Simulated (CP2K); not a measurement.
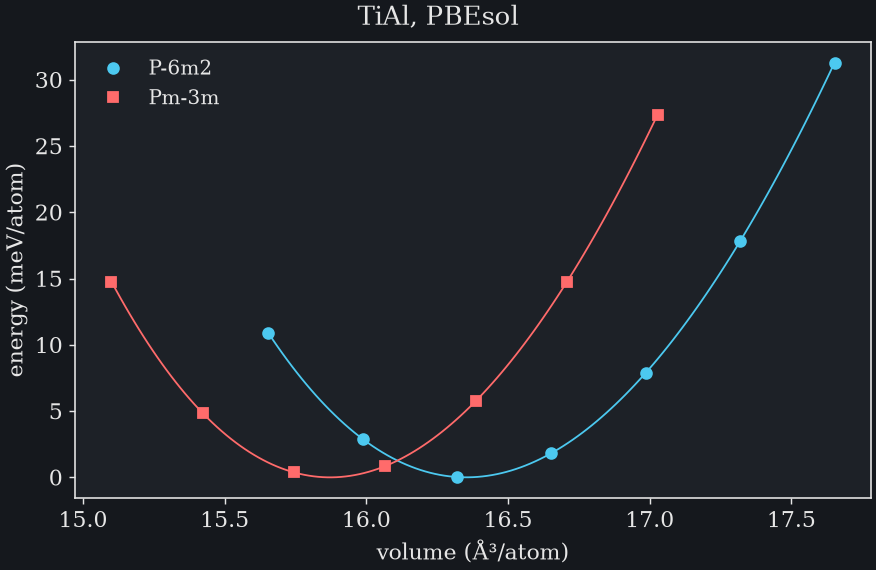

How it was computed, with CP2K 2026.2: DFT in Gaussian orbitals with a plane-wave density, no spin polarisation; energies at scaled volumes of the given cell, shape and fractions fixed, counted from the fit's minimum, third-order Birch-Murnaghan fit. Level: PBEsol.

```csv
setting,value
occupations,Fermi–Dirac
smearing width,0.05 eV
potentials,GTH PBE with UZH TZVP basis
density cutoff,6123 eV
```

Figure. Energy against volume, with one curve for each structure, for TiAl. Each energy curve has its own zero, so the curves don't rank the structures.

Settings that differ: P-6m2: k mesh 11×11×6; Pm-3m: k mesh 8×8×8.

The fitted equilibrium volumes, smallest first, are Pm-3m 15.872, P-6m2 16.353 Å³/atom. The fitted bulk moduli, smallest first, are P-6m2 109.3, Pm-3m 116.6 GPa.

Limits of the calculation: the atomic fractions, and in a volume scan the shape, are frozen while scaling, which makes layered, chain and framework solids too stiff.

Time and hardware: of two timed runs behind this (PBEsol equation of state; inputs of 2 atoms), the shorter took 6.9 min of wall time and the longer 8.4 min, on one thread of Arm Neoverse V2 or Intel Xeon Platinum 8259CL (Skylake/Cascade Lake). The hosts were shared with other jobs.
